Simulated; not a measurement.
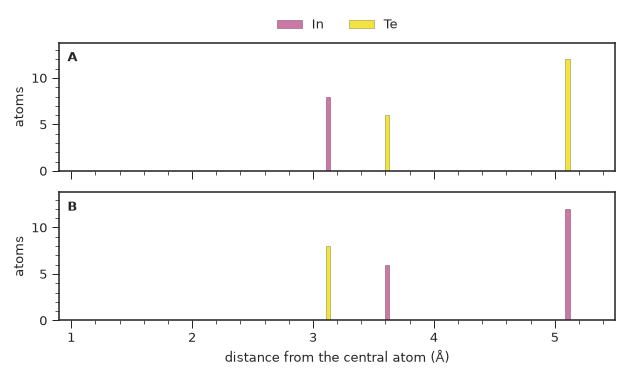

Neighbour shells computed from the structure of InTe: each bar gives the number of atoms of one element at one distance (within 0.03 Å) from a central atom. Basis of the simulation: the input geometry of an electronic-structure calculation (not necessarily at equilibrium).

```
a = 3.610 Å, b = 3.610 Å, c = 3.610 Å, α = 90.00°, β = 90.00°, γ = 90.00°
In1  0.0000  0.0000  0.0000
Te2  0.5000  0.5000  0.5000
```

**Which atom of the list is the centre of each panel?**

panel A: Te2; panel B: In1.

**Read off the nearest shells (six at most) of each panel.**

Panel A: 8 In at 3.13 Å, 6 Te at 3.61 Å, 12 Te at 5.11 Å
Panel B: 8 Te at 3.13 Å, 6 In at 3.61 Å, 12 In at 5.11 Å

Time and hardware: the run behind this (2 atoms in its input) needed 1 s (wall time) on 2 threads of AMD EPYC 7R43 (Zen 3), with a peak memory of 0.37 GiB. The host was shared, and the program was a development build.
